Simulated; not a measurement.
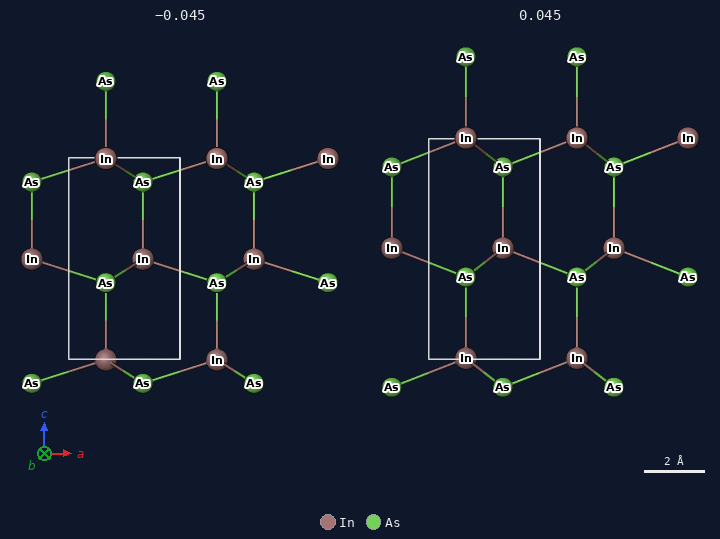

Solid InAs (set up in P6_3mc), under strain along c alone (the other axes held, atoms relaxed), with energies (extrapolated to zero smearing) counted from the relaxed crystal, which is the row at zero. The picture shows the first and the last member. A ball-and-stick model of the cell of the calculation, repeated 2 × 1 × 1 with one cell outlined, seen along the b axis.

Computed with an electronic-structure code: DFT PBEsol, scalar-relativistic, plane waves, PAW. Set-up: plane-wave cutoff 420 eV; k-point mesh 12 × 12 × 8; occupations gaussian; smearing width 0.1 eV; no spin polarisation; atoms relaxed in a fixed cell; force threshold 0.008 eV/Å.

| strain | energy (meV/atom) | a (Å) | c (Å) |
| --- | --- | --- | --- |
| −0.045 | 20.18 | 4.295 | 6.740 |
| −0.03 | ? | ? | ? |
| −0.015 | 2.14 | 4.295 | 6.952 |
| 0.0 | 0.00 | 4.295 | 7.058 |
| 0.015 | 2.15 | 4.295 | 7.164 |
| 0.03 | 8.32 | 4.295 | 7.269 |
| 0.045 | 18.21 | 4.295 | 7.375 |

One row is withheld. What does the calculation give there?

A parabola through three neighbouring rows (−0.045, −0.015, 0.0) gives, with Lagrange weights, (0.3333)(20.18) + (1.0000)(2.14) + (−0.3333)(0.00) = 8.87 meV/atom. The calculation gives 8.79 meV/atom (a = 4.295 Å, c = 6.846 Å). The estimate is 0.08 meV/atom too high. From the first member to the last: As–In 2.584 → 2.720 Å, As–In 2.601 → 2.662 Å.

The whole series:

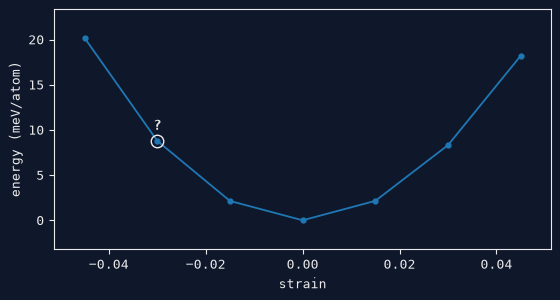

Wall time of the runs with 4 atoms in the input, where recorded: PBEsol single point, 31 s on one thread of Arm Neoverse V1; PBEsol relaxation (6 runs), 62 to 84 s each on one thread of Intel Xeon Platinum 8488C (Sapphire Rapids). The times give a sense of scale, and aren't a controlled comparison. The hosts were shared with other jobs. The program was a development build.
